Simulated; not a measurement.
**Two runs on Ru**

System: Ru (P6₃/mmc, 2 atoms in the cell).
Method of run A: DFT r2SCAN, scalar-relativistic, plane waves, PAW, no spin polarisation.

The structure derives from a Materials Project entry. Text and figures count atoms from 1; the logs count them from 0 in places.

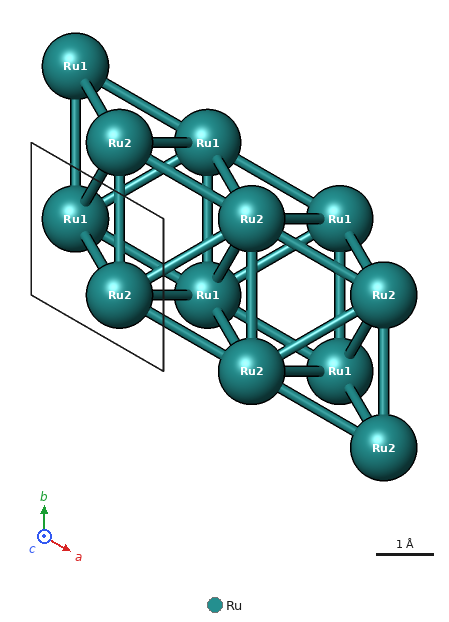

**Figure 1.** The structure (ball-and-stick view of the cell of the calculation, repeated 3 × 2 × 1, along the c axis; atoms are numbered from 1 in the order of the input). An atom can appear more than once, as a periodic image. Near neighbours in the periodic cell (some may lie outside the picture): Ru has 12 Ru at 2.64 to 2.70 Å.

## Input file, run A
```yaml
crystal:
  lattice:
    - [2.7024647927, 0.0, 0.0]
    - [-1.3512323964, 2.3404031633, 0.0]
    - [0.0, 0.0, 4.2658390146]
  atoms:
    - { symbol: Ru, position: [0.3333333333, 0.6666666667, 0.25] }
    - { symbol: Ru, position: [0.6666666667, 0.3333333333, 0.75] }
basis:
  ecutwfc: 500
kpoints:
  mp_grid: { grid: [24, 24, 12] }
hamiltonian:
  xc: r2scan
scf:
  occupations: { method: gaussian, width: 0.1 }
output:
  forces: true
  stress: true
  eigenvalues: true
```

Launched with:
```bash
dft run input.yaml --threads 1 --pin off --max-ram 2560MiB --backend cpu --events-out ev --progress --plain --runs-dir out
```

Hardware: 1 thread of AMD EPYC (Zen 5), 32 GiB of memory available, shared host.

## Output, shortened to warnings, some set-up lines, iterations and results (run A)
```
Basis set: ecut = 500 eV, 687 PW (Γ), exchange–correlation on 80×80×128 points (64 copies of the dense FFT grid, shifted against one another)
Symmetry: 24 space group operations
k-points: 427 of 6912
Initial density: superposition of atomic densities (neutral atoms: chi_scale 0, normalization atom), corrected by the library's trained network
[...]
SCF iter   1: F=—  HF=-11781.389066 eV  |F-HF|=—  |Δ(HF+E_count)|=         —  Δρ=1.10e-2  dr2=1.02e-2  dr2_τ=1.43e-2  ethr=1.77e-3  ⟨swp⟩=4.9  Hψ=34307  notcnv=0
SCF iter   2: F=—  HF=-11781.410395 eV  |F-HF|=—  |Δ(HF+E_count)|=   2.13e-2  Δρ=6.05e-3  dr2=2.47e-3  dr2_τ=1.98e-4  ethr=3.19e-5  ⟨swp⟩=2.0  Hψ=19584  notcnv=0  defer=58
SCF iter   3: F=—  HF=-11781.413455 eV  |F-HF|=—  |Δ(HF+E_count)|=   3.06e-3  Δρ=1.13e-3  dr2=1.88e-4  dr2_τ=3.50e-5  ethr=7.72e-6  ⟨swp⟩=2.0  Hψ=11896  notcnv=0  defer=59
SCF iter   4: F=—  HF=-11781.413602 eV  |F-HF|=—  |Δ(HF+E_count)|=   1.47e-4  Δρ=2.73e-4  dr2=9.69e-6  dr2_τ=1.57e-6  ethr=5.87e-7  ⟨swp⟩=2.1  Hψ=14210  notcnv=0  defer=59
SCF iter   5: F=—  HF=-11781.413634 eV  |F-HF|=—  |Δ(HF+E_count)|=   3.17e-5  Δρ=7.46e-5  dr2=5.38e-7  dr2_τ=2.03e-7  ethr=3.03e-8  ⟨swp⟩=2.0  Hψ=15208  notcnv=0  defer=59
SCF iter   6: F=-11781.413635 eV  HF=-11781.413635 eV  |F-HF|=1.64e-8  |Δ(HF+E_count)|=   9.35e-7  Δρ=1.34e-5  dr2=1.76e-8  dr2_τ=2.38e-9  ethr=3.13e-10  ⟨swp⟩=6.7  Hψ=41037  …
SCF 1 converged in 6 iterations: F = -11781.413635 eV  dr2 = 1.76e-8
SCF converged after 6 iterations
Free energy (F): -11781.413635 eV
Harris-Foulkes:  -11781.413635 eV  (|F-HF|=1.64e-8)
Internal energy: -11781.404745 eV  (E = F + TS)
E sigma→0 (E₀):  -11781.409190 eV
Entropy (-TS):   -0.008889 eV (-4.445 meV/atom)
Fermi energy:    23.592500 eV
--- Per-component energies (eV) ---
  E_band       = -132.954481
  E_kinetic    = 1028.620026
  E_local      = -2499.990237  (includes V_loc(G=0)·N_el)
  E_nonlocal   = 685.572121
  E_hartree    = 803.011030
  E_xc         = -368.668907
  E_vxc        = -534.121801  (∫ρ·V_xc dr)
  E_paw        = -6957.705706  (= ΣΔE_a)
  E_vpaw       = -456.646168  (= ΣTr[D̂ρ^β])
  E_aug_tail   = 0.000200  (compensation charges beyond the density's cutoff)
  E_vtau       = 37.585265  (kinetic-family band-sum trace: ∫τ·v_τ [+ j·A + Jᵃ·Aᵃ] dr)
  E_ewald      = -4471.621362
  E_core_change = -0.621911  (= ΣΔE_core)
  E_smearing   = -0.008889  (= −TS)
  E_closure    = -0.000000  (closes the sum)
  Σ components = -11781.413635   (vs F -11781.413635, Δ=0.00e0)
--- Forces (eV/Å), atoms counted from 1 ---
  atom   1  Ru    -0.00000000     0.00000000     0.00000000
  atom   2  Ru     0.00000000     0.00000000     0.00000000
  max |Σ_I F_I| component: 1.39e-17 eV/Å
--- Stress (GPa, compression-positive) ---
        0.340620      -0.000000       0.000000
       -0.000000       0.340620       0.000000
        0.000000       0.000000      -0.601575
  P = ⅓ Tr σ = 0.0266 GPa (0.266 kbar)
```

Run B used a changed input.

## The two runs side by side

```tsv
quantity	run A	run B
outcome	converged	converged
free energy per atom (eV)	−5890.7068	−5890.6950
energy per atom, smearing taken to zero (eV)	−5890.7046	−5890.6927
gap on the mesh (eV)	0.00	0.00
pressure (GPa)	0.03	−6.48
volume per atom (Å³)	13.49	13.76
largest force (eV/Å)	0.000	0.000
SCF iterations	6	6
irreducible k-points	427	427
plane waves at Γ	687	699
wall time (shared host)	7 s	7.8 s
```

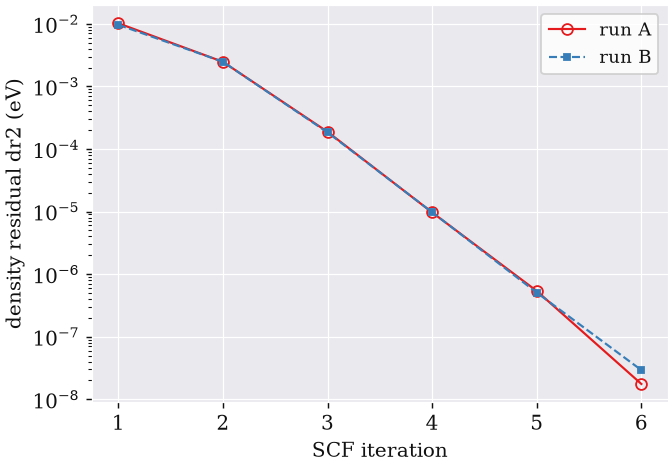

**Figure 2.** Convergence of the two runs: density residual dr2 against the SCF iteration. Run A takes 6 iterations in all, and run B takes 6.

Which change of the input explains these differences?

The change (lines with − go, lines with + come):
```diff
-    - [0.0, 0.0, 4.2658390146]
+    - [0.0, 0.0, 4.3511557949]
```

With the same functional and potentials, run B lies 11.8 meV per atom higher. The pressure goes from 0.03 to −6.48 GPa. The volume per atom goes from 13.49 to 13.76 Å³. The number of SCF iterations is the same. The plane waves at Γ go from 687 to 699.

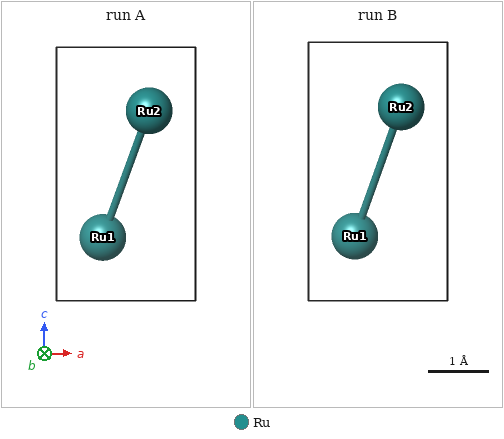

**Figure 3.** The two input geometries at one scale (ball-and-stick view of the cell of the calculation, along the b axis). The atoms keep their places relative to the cell (all moves are under 0.005 Å). The volume changes by +2.0 %, with a = b stay at 2.702 Å, c 4.266 → 4.351 Å (+2.0 %). Among the contacts that change: Ru1–Ru2 2.643 → 2.677 Å.

## Output, shortened to warnings, some set-up lines, iterations and results (run B)
```
Basis set: ecut = 500 eV, 699 PW (Γ), exchange–correlation on 80×80×128 points (64 copies of the dense FFT grid, shifted against one another)
Symmetry: 24 space group operations
k-points: 427 of 6912
Initial density: superposition of atomic densities (neutral atoms: chi_scale 0, normalization atom), corrected by the library's trained network
[...]
SCF iter   1: F=—  HF=-11781.365582 eV  |F-HF|=—  |Δ(HF+E_count)|=         —  Δρ=1.07e-2  dr2=9.65e-3  dr2_τ=1.40e-2  ethr=1.77e-3  ⟨swp⟩=4.9  Hψ=34296  notcnv=0
SCF iter   2: F=—  HF=-11781.386876 eV  |F-HF|=—  |Δ(HF+E_count)|=   2.13e-2  Δρ=5.93e-3  dr2=2.47e-3  dr2_τ=1.95e-4  ethr=3.01e-5  ⟨swp⟩=2.0  Hψ=19510  notcnv=0  defer=51
SCF iter   3: F=—  HF=-11781.389798 eV  |F-HF|=—  |Δ(HF+E_count)|=   2.92e-3  Δρ=1.08e-3  dr2=1.84e-4  dr2_τ=3.53e-5  ethr=7.73e-6  ⟨swp⟩=2.0  Hψ=11890  notcnv=0  defer=52
SCF iter   4: F=—  HF=-11781.389919 eV  |F-HF|=—  |Δ(HF+E_count)|=   1.21e-4  Δρ=2.69e-4  dr2=9.76e-6  dr2_τ=1.96e-6  ethr=5.76e-7  ⟨swp⟩=2.0  Hψ=14083  notcnv=0  defer=52
SCF iter   5: F=—  HF=-11781.389950 eV  |F-HF|=—  |Δ(HF+E_count)|=   3.17e-5  Δρ=7.23e-5  dr2=5.07e-7  dr2_τ=1.42e-7  ethr=3.05e-8  ⟨swp⟩=2.0  Hψ=14684  notcnv=0  defer=52
SCF iter   6: F=-11781.389952 eV  HF=-11781.389952 eV  |F-HF|=1.29e-8  |Δ(HF+E_count)|=   1.38e-6  Δρ=1.58e-5  dr2=2.93e-8  dr2_τ=3.90e-9  ethr=3.13e-10  ⟨swp⟩=6.6  Hψ=41220  …
SCF 1 converged in 6 iterations: F = -11781.389952 eV  dr2 = 2.93e-8
SCF converged after 6 iterations
Free energy (F): -11781.389952 eV
Harris-Foulkes:  -11781.389952 eV  (|F-HF|=1.29e-8)
Internal energy: -11781.380700 eV  (E = F + TS)
E sigma→0 (E₀):  -11781.385326 eV
Entropy (-TS):   -0.009252 eV (-4.626 meV/atom)
Fermi energy:    23.021393 eV
--- Per-component energies (eV) ---
  E_band       = -149.149252
  E_kinetic    = 1026.869890
  E_local      = -2539.981845  (includes V_loc(G=0)·N_el)
  E_nonlocal   = 685.468032
  E_hartree    = 815.297937
  E_xc         = -368.010149
  E_vxc        = -533.140457  (∫ρ·V_xc dr)
  E_paw        = -6957.594157  (= ΣΔE_a)
  E_vpaw       = -456.502605  (= ΣTr[D̂ρ^β])
  E_aug_tail   = 0.000204  (compensation charges beyond the density's cutoff)
  E_vtau       = 37.535231  (kinetic-family band-sum trace: ∫τ·v_τ [+ j·A + Jᵃ·Aᵃ] dr)
  E_ewald      = -4442.808701
  E_core_change = -0.621911  (= ΣΔE_core)
  E_smearing   = -0.009252  (= −TS)
  E_closure    = 0.000000  (closes the sum)
  Σ components = -11781.389952   (vs F -11781.389952, Δ=0.00e0)
--- Forces (eV/Å), atoms counted from 1 ---
  atom   1  Ru    -0.00000000     0.00000000    -0.00000000
  atom   2  Ru     0.00000000    -0.00000000     0.00000000
  max |Σ_I F_I| component: 9.25e-18 eV/Å
--- Stress (GPa, compression-positive) ---
       -3.163511       0.000000       0.000000
        0.000000      -3.163511      -0.000000
        0.000000      -0.000000     -13.116454
  P = ⅓ Tr σ = -6.4812 GPa (-64.812 kbar)
```
